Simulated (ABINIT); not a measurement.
**Single-point calculation of Li2TiO3 (part 2 of 2)**

The same run, continued: Li2TiO3 (12 atoms in the cell); Kohn-Sham DFT of a periodic cell, PBE, JTH PAW PBE v2.0, no spin polarisation (ABINIT 10.8.3); cutoff 625.86 eV, 7×7×6 k-mesh, fermi-dirac of 0.05 eV. The structure derives from a Materials Project entry.

Geometry of the input (Å; fractional positions):
```
2.5710  -4.2808  0.0000
2.5710  4.2808  0.0000
-1.8803  0.0000  4.6698
Ti 0.5896  0.4104  0.7500
Ti 0.4104  0.5896  0.2500
O  -0.0000  0.5000  0.0000
O  0.6494  0.7983  0.0112
O  0.5000  -0.0000  0.5000
O  0.3506  0.2017  0.9888
O  0.2017  0.3506  0.4888
O  0.7983  0.6494  0.5112
Li 0.2437  0.7563  0.7500
Li 0.9194  0.0806  0.7500
Li 0.7563  0.2437  0.2500
Li 0.0806  0.9194  0.2500
```

## The program's output, continued
```
--- !ResultsGS
iteration_state: {dtset: 1, }
comment   : Summary of ground state results
lattice_vectors:
- [  4.8585679,  -8.0895723,   0.0000000, ]
- [  4.8585679,   8.0895723,   0.0000000, ]
- [ -3.5531737,   0.0000000,   8.8245756, ]
lattice_lengths: [   9.43646,    9.43646,    9.51305, ]
lattice_angles: [101.087, 101.087, 118.022, ] # degrees, (23, 13, 12)
lattice_volume:   6.9367759E+02
convergence: {deltae: -1.165E-12, res2:  5.149E-10, residm:  3.957E-04, diffor: null, }
etotal    :  -2.44978977E+02
entropy   :   0.00000000E+00
fermie    :   1.73714990E-01
cartesian_stress_tensor: # hartree/bohr^3
- [ -1.39499005E-04,   0.00000000E+00,  -6.05742882E-06, ]
- [  0.00000000E+00,  -1.51623376E-04,   0.00000000E+00, ]
- [ -6.05742882E-06,   0.00000000E+00,  -1.43295810E-04, ]
pressure_GPa:   4.2603E+00
xred      :
- [  5.8960E-01,   4.1040E-01,   7.5000E-01, Ti]
- [  4.1040E-01,   5.8960E-01,   2.5000E-01, Ti]
- [  1.5203E-17,   5.0000E-01,   0.0000E+00,  O]
- [  6.4938E-01,   7.9833E-01,   1.1193E-02,  O]
- [  5.0000E-01,  -6.4952E-18,   5.0000E-01,  O]
- [  3.5062E-01,   2.0167E-01,   9.8881E-01,  O]
- [  2.0167E-01,   3.5062E-01,   4.8881E-01,  O]
- [  7.9833E-01,   6.4938E-01,   5.1119E-01,  O]
- [  2.4373E-01,   7.5627E-01,   7.5000E-01, Li]
- [  9.1941E-01,   8.0588E-02,   7.5000E-01, Li]
- [  7.5627E-01,   2.4373E-01,   2.5000E-01, Li]
- [  8.0588E-02,   9.1941E-01,   2.5000E-01, Li]
cartesian_forces: # hartree/bohr
- [ -1.37789792E-19,   7.06742621E-04,  -2.65651571E-20, ]
- [  1.37789792E-19,  -7.06742621E-04,   2.65651571E-20, ]
- [ -0.00000000E+00,  -0.00000000E+00,  -0.00000000E+00, ]
- [  1.55122699E-03,   9.32282090E-04,   3.42949084E-04, ]
- [ -0.00000000E+00,  -0.00000000E+00,  -0.00000000E+00, ]
- [ -1.55122699E-03,  -9.32282090E-04,  -3.42949084E-04, ]
- [ -1.55122699E-03,   9.32282090E-04,  -3.42949084E-04, ]
- [  1.55122699E-03,  -9.32282090E-04,   3.42949084E-04, ]
- [  1.19260563E-21,   2.85039985E-05,  -2.65514087E-22, ]
- [ -9.64616364E-25,  -1.77007542E-05,   3.37697298E-22, ]
- [ -1.19260563E-21,  -2.85039985E-05,   2.65514087E-22, ]
- [  9.64616364E-25,   1.77007542E-05,  -3.37697298E-22, ]
force_length_stats: {min:   0.00000000E+00, max:   1.84202854E-03, mean:   7.39500743E-04, }
...

 Integrated electronic density in atomic spheres:
 ------------------------------------------------
 Atom  Sphere_radius  Integrated_density
    1        2.30803         10.39450018
    2        2.30803         10.39450018
    3        1.41465          4.59038496
    4        1.41465          4.59417272
    5        1.41465          4.59038496
    6        1.41465          4.59417272
    7        1.41465          4.59417272
    8        1.41465          4.59417272
    9        1.60265          2.10026413
   10        1.60265          2.11000931
   11        1.60265          2.10026413
   12        1.60265          2.11000931

================================================================================

 ----iterations are completed or convergence reached----

 Mean square residual over all n,k,spin=   15.266E-08; max=  39.573E-05
 reduced coordinates (array xred) for   12 atoms
       0.589602100000      0.410397900000      0.750000000000
       0.410397900000      0.589602100000      0.250000000000
       0.000000000000      0.500000000000      0.000000000000
       0.649384590000      0.798330460000      0.011192880000
       0.500000000000     -0.000000000000      0.500000000000
       0.350615410000      0.201669540000      0.988807120000
       0.201669540000      0.350615410000      0.488807120000
       0.798330460000      0.649384590000      0.511192880000
       0.243725510000      0.756274490000      0.750000000000
       0.919411850000      0.080588150000      0.750000000000
       0.756274490000      0.243725510000      0.250000000000
       0.080588150000      0.919411850000      0.250000000000
 rms dE/dt=  5.4396E-03; max dE/dt=  1.5079E-02; dE/dt below (all hartree)
    1       0.005717245565     -0.005717245565     -0.000000000000
    2      -0.005717245565      0.005717245565      0.000000000000
    3       0.000000000000      0.000000000000      0.000000000000
    4       0.000005021797     -0.015078505038      0.002485398836
    5       0.000000000000      0.000000000000      0.000000000000
    6      -0.000005021797      0.015078505038     -0.002485398836
    7       0.015078505038     -0.000005021797     -0.002485398836
    8      -0.015078505038      0.000005021797      0.002485398836
    9       0.000230585158     -0.000230585158      0.000000000000
   10      -0.000143191532      0.000143191532      0.000000000000
   11      -0.000230585158      0.000230585158      0.000000000000
   12       0.000143191532     -0.000143191532      0.000000000000

 cartesian coordinates (angstrom) at end:
    1      1.16084947649272    -0.76714044496227     3.50232324430079
    2      2.10097875428942     0.76714044496227     1.16744108143360
    3      1.28552169659388     2.14040866498181     0.00000000000000
    4      3.70109270613927     0.63761006152251     0.05226811172623
    5      0.34539241879718    -2.14040866498181     2.33488216286720
    6     -0.43926447535713    -0.63761006152251     4.61749621400817
    7      0.50086480243957     0.63761006152251     2.28261405114097
    8      2.76096342834257    -0.63761006152251     2.38715027459342
    9      1.16084947649272     2.19412855603917     3.50232324430079
   10      1.16084947649272    -3.59085103174420     3.50232324430079
   11      2.10097875428942    -2.19412855603917     1.16744108143360
   12      2.10097875428942     3.59085103174420     1.16744108143360

 cartesian forces (hartree/bohr) at end:
    1     -0.00000000000000     0.00070674262108    -0.00000000000000
    2      0.00000000000000    -0.00070674262108     0.00000000000000
    3     -0.00000000000000    -0.00000000000000    -0.00000000000000
    4      0.00155122699136     0.00093228209015     0.00034294908418
    5     -0.00000000000000    -0.00000000000000    -0.00000000000000
    6     -0.00155122699136    -0.00093228209015    -0.00034294908418
    7     -0.00155122699136     0.00093228209015    -0.00034294908418
    8      0.00155122699136    -0.00093228209015     0.00034294908418
    9      0.00000000000000     0.00002850399853    -0.00000000000000
   10     -0.00000000000000    -0.00001770075420     0.00000000000000
   11     -0.00000000000000    -0.00002850399853     0.00000000000000
   12      0.00000000000000     0.00001770075420    -0.00000000000000
 frms,max,avg= 6.3625420E-04 1.5512270E-03   0.000E+00  0.000E+00  0.000E+00 h/b

 cartesian forces (eV/Angstrom) at end:
    1     -0.00000000000000     0.03634216677434    -0.00000000000000
    2      0.00000000000000    -0.03634216677434     0.00000000000000
    3     -0.00000000000000    -0.00000000000000    -0.00000000000000
    4      0.07976729907505     0.04793987257928     0.01763515095961
    5     -0.00000000000000    -0.00000000000000    -0.00000000000000
    6     -0.07976729907505    -0.04793987257928    -0.01763515095961
    7     -0.07976729907505     0.04793987257928    -0.01763515095961
    8      0.07976729907505    -0.04793987257928     0.01763515095961
    9      0.00000000000000     0.00146573453689    -0.00000000000000
   10     -0.00000000000000    -0.00091020937765     0.00000000000000
   11     -0.00000000000000    -0.00146573453689     0.00000000000000
   12      0.00000000000000     0.00091020937765    -0.00000000000000
 frms,max,avg= 3.2717506E-02 7.9767299E-02   0.000E+00  0.000E+00  0.000E+00 e/A
 length scales=  9.436464514915  9.436464514915  9.513053076350 bohr
              =  4.993561969400  4.993561969400  5.034090890700 angstroms
 Fermi (or HOMO) energy (hartree) =   0.17371   Average Vxc (hartree)=  -0.39825
 Eigenvalues (hartree) for nkpt=  88  k points:
 kpt#   1, nband= 44, wtk=  0.00340, kpt=  0.0000  0.0000  0.0000 (reduced coord)
  -1.94136   -1.93978   -1.44469   -1.44368   -1.44309   -1.44288   -1.07571   -1.07124
  -1.07001   -1.06757   -1.06728   -1.06369   -0.51217   -0.47209   -0.47089   -0.46093
  -0.46080   -0.45773   -0.03671   -0.01945   -0.01279   -0.01009   -0.00335    0.00330
   0.00946    0.01200    0.02787    0.04368    0.04479    0.05617    0.08821    0.09442
   0.11122    0.11904    0.11928    0.12365    0.23730    0.24774    0.25168    0.26693
   0.27388    0.27970    0.32364    0.35251
      occupation numbers for kpt#   1
   2.00000    2.00000    2.00000    2.00000    2.00000    2.00000    2.00000    2.00000
   2.00000    2.00000    2.00000    2.00000    2.00000    2.00000    2.00000    2.00000
   2.00000    2.00000    2.00000    2.00000    2.00000    2.00000    2.00000    2.00000
   2.00000    2.00000    2.00000    2.00000    2.00000    2.00000    2.00000    2.00000
   2.00000    2.00000    2.00000    2.00000    0.00000    0.00000    0.00000    0.00000
   0.00000    0.00000    0.00000    0.00000
 prteigrs : prtvol=0 or 1, do not print more k-points.

 Fermi (or HOMO) energy (eV) =   4.72703   Average Vxc (eV)= -10.83688
 Eigenvalues (   eV  ) for nkpt=  88  k points:
 kpt#   1, nband= 44, wtk=  0.00340, kpt=  0.0000  0.0000  0.0000 (reduced coord)
 -52.82707  -52.78400  -39.31207  -39.28455  -39.26837  -39.26288  -29.27155  -29.15006
 -29.11657  -29.05012  -29.04206  -28.94437  -13.93678  -12.84634  -12.81348  -12.54249
 -12.53898  -12.45545   -0.99889   -0.52915   -0.34801   -0.27469   -0.09126    0.08986
   0.25733    0.32645    0.75846    1.18850    1.21890    1.52834    2.40035    2.56921
   3.02644    3.23917    3.24571    3.36458    6.45724    6.74128    6.84851    7.26344
   7.45263    7.61116    8.80671    9.59227
 prteigrs : prtvol=0 or 1, do not print more k-points.

--- !EnergyTerms
iteration_state     : {dtset: 1, }
comment             : Components of total free energy in Hartree
kinetic             :  6.77101591876853E+01
hartree             :  5.72274234181211E+01
xc                  : -2.71427705746390E+01
Ewald energy        : -1.69243512521607E+02
psp_core            :  1.05284025702072E+01
local_psp           : -1.73803718668300E+02
PAW spherical_terms : -1.02549604989055E+01
internal            : -2.44978977087438E+02
'-kT*entropy'       : -6.61446874143000E-14
total_energy        : -2.44978977087438E+02
total_energy_eV     : -6.66621756767161E+03
...

--- !EnergyTermsDC
iteration_state     : {dtset: 1, }
comment             : '"Double-counting" decomposition of free energy'
band_energy         : -3.63056612308610E+01
Ewald energy        : -1.69243512521607E+02
psp_core            :  1.05284025702072E+01
xc_dc               : -5.03173076956236E+01
PAW spherical_terms :  3.59101557945932E-01
internal            : -2.44978977319938E+02
'-kT*entropy'       : -6.61446874143000E-14
total_energy_dc     : -2.44978977319938E+02
total_energy_dc_eV  : -6.66621757399826E+03
...

--- !EnergyTermsWithPAWCore
iteration_state     : {dtset: 1, }
comment             : 'Components of total free energy, including PAW core contributions'
Total energy        : -2.18997168209157E+03
Total energy DC     : -2.18997168232407E+03
Total energy (eV)   : -5.95921653091546E+04
Total energy DC (eV): -5.95921653154812E+04
...

 Cartesian components of stress tensor (hartree/bohr^3)
  sigma(1 1)= -1.39499005E-04  sigma(3 2)=  0.00000000E+00
  sigma(2 2)= -1.51623376E-04  sigma(3 1)= -6.05742882E-06
  sigma(3 3)= -1.43295810E-04  sigma(2 1)=  0.00000000E+00

-Cartesian components of stress tensor (GPa)         [Pressure=  4.2603E+00 GPa]
- sigma(1 1)= -4.10420243E+00  sigma(3 2)=  0.00000000E+00
- sigma(2 2)= -4.46091374E+00  sigma(3 1)= -1.78215709E-01
- sigma(3 3)= -4.21590828E+00  sigma(2 1)=  0.00000000E+00

== END DATASET(S) ==============================================================
================================================================================

 -outvars: echo values of variables after computation  --------
            acell      9.4364645149E+00  9.4364645149E+00  9.5130530764E+00 Bohr
           etotal     -2.4497897732E+02
            fcart     -1.3778979222E-19  7.0674262108E-04 -2.6565157107E-20
                       1.3778979222E-19 -7.0674262108E-04  2.6565157107E-20
                      -0.0000000000E+00 -0.0000000000E+00 -0.0000000000E+00
                       1.5512269914E-03  9.3228209015E-04  3.4294908418E-04
                      -0.0000000000E+00 -0.0000000000E+00 -0.0000000000E+00
                      -1.5512269914E-03 -9.3228209015E-04 -3.4294908418E-04
                      -1.5512269914E-03  9.3228209015E-04 -3.4294908418E-04
                       1.5512269914E-03 -9.3228209015E-04  3.4294908418E-04
                       1.1926056308E-21  2.8503998533E-05 -2.6551408693E-22
                      -9.6461636449E-25 -1.7700754203E-05  3.3769729820E-22
                      -1.1926056308E-21 -2.8503998533E-05  2.6551408693E-22
                       9.6461636449E-25  1.7700754203E-05 -3.3769729820E-22
            rprim      5.1487163050E-01 -8.5726728860E-01  0.0000000000E+00
                       5.1487163050E-01  8.5726728860E-01  0.0000000000E+00
                      -3.7350508690E-01  0.0000000000E+00  9.2762813130E-01
           strten     -1.3949900516E-04 -1.5162337611E-04 -1.4329580983E-04
                       0.0000000000E+00 -6.0574288166E-06  0.0000000000E+00
           xangst      1.1608494765E+00 -7.6714044496E-01  3.5023232443E+00
                       2.1009787543E+00  7.6714044496E-01  1.1674410814E+00
                       1.2855216966E+00  2.1404086650E+00  0.0000000000E+00
                       3.7010927061E+00  6.3761006152E-01  5.2268111726E-02
                       3.4539241880E-01 -2.1404086650E+00  2.3348821629E+00
                      -4.3926447536E-01 -6.3761006152E-01  4.6174962140E+00
                       5.0086480244E-01  6.3761006152E-01  2.2826140511E+00
                       2.7609634283E+00 -6.3761006152E-01  2.3871502746E+00
                       1.1608494765E+00  2.1941285560E+00  3.5023232443E+00
                       1.1608494765E+00 -3.5908510317E+00  3.5023232443E+00
                       2.1009787543E+00 -2.1941285560E+00  1.1674410814E+00
                       2.1009787543E+00  3.5908510317E+00  1.1674410814E+00
             xred      5.8960210000E-01  4.1039790000E-01  7.5000000000E-01
                       4.1039790000E-01  5.8960210000E-01  2.5000000000E-01
                       1.5202515960E-17  5.0000000000E-01  0.0000000000E+00
                       6.4938459000E-01  7.9833046000E-01  1.1192880000E-02
                       5.0000000000E-01 -6.4951542879E-18  5.0000000000E-01
                       3.5061541000E-01  2.0166954000E-01  9.8880712000E-01
                       2.0166954000E-01  3.5061541000E-01  4.8880712000E-01
                       7.9833046000E-01  6.4938459000E-01  5.1119288000E-01
                       2.4372551000E-01  7.5627449000E-01  7.5000000000E-01
                       9.1941185000E-01  8.0588150000E-02  7.5000000000E-01
                       7.5627449000E-01  2.4372551000E-01  2.5000000000E-01
                       8.0588150000E-02  9.1941185000E-01  2.5000000000E-01
 Calculation completed.
```

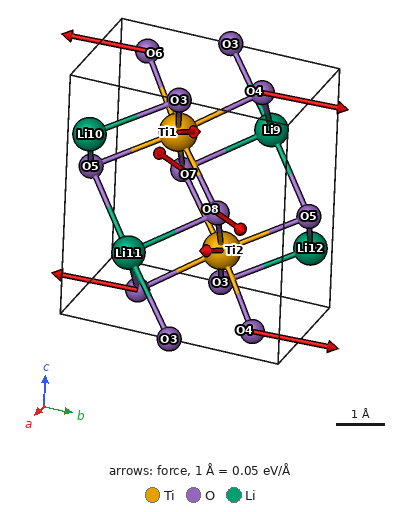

**Figure 1.** Forces on the atoms as red arrows (ball-and-stick view of the cell of the calculation, seen slightly off an axis; atoms are numbered from 1 in the order of the input); the smallest are left out. The largest act on O4, O6, O7, O8 (0.09 eV/Å); Ti1, Ti2 (0.04 eV/Å). The geometry is not a stationary point of this energy.

## Results in brief

```tsv
quantity	value
outcome	converged
space group (tolerance 0.01 Å)	C2/c (15)
electrons treated	72
free energy	−6666.2176 eV
Fermi energy	4.727 eV
gap on the k-point mesh	2.55 eV
pressure	4.26 GPa
largest force (length of the vector)	0.095 eV/Å
wall time	5.4 min (CPU time 22 min)
peak memory	0.96 GiB
```
